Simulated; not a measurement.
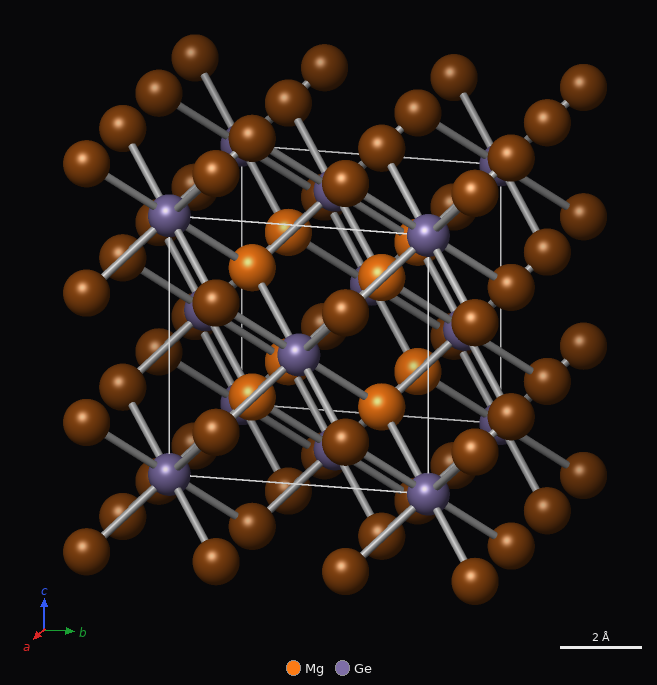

Drawn in the ball-and-stick manner and seen slightly off an axis. The box is the conventional unit cell; atoms on or close to its faces, edges and corners are drawn wherever they repeat. Outside the box, the atoms bonded to those within are drawn, in fainter colours.

Connected in the drawing: Ge–Mg up to 3.39 Å (cut-off distances).

The composition is Mg₂Ge.

Question: Which prototype does it follow?

Answer: Antifluorite.

Question: How many neighbours does Mg have, and of what kind?

Answer: Four Ge in a tetrahedral arrangement at about 2.9 Å.

Question: What are the neighbours of Ge?

Answer: Each Ge has eight Mg in a cubic arrangement at about 2.9 Å.

Question: How do the bonded atoms link up through the crystal?

Answer: The bonds build a three-dimensional framework.

The starting point was a structure as deposited in the Crystallography Open Database. The cell was then strained or its atoms displaced on purpose. A calculation with the program used it as input.

At this level of theory the cell isn't at rest (stretched, at -6 GPa), so its distances can differ from those at equilibrium, the more so the softer the solid.

The PBEsol single point behind this (3 atoms in its input) took 20 s on one thread (processor not recorded). The command was `dft run input.yaml --threads 1 --pin off --max-ram 1331MiB --backend cpu --events-out ev --progress --plain --runs-dir out`. The program was a development build.
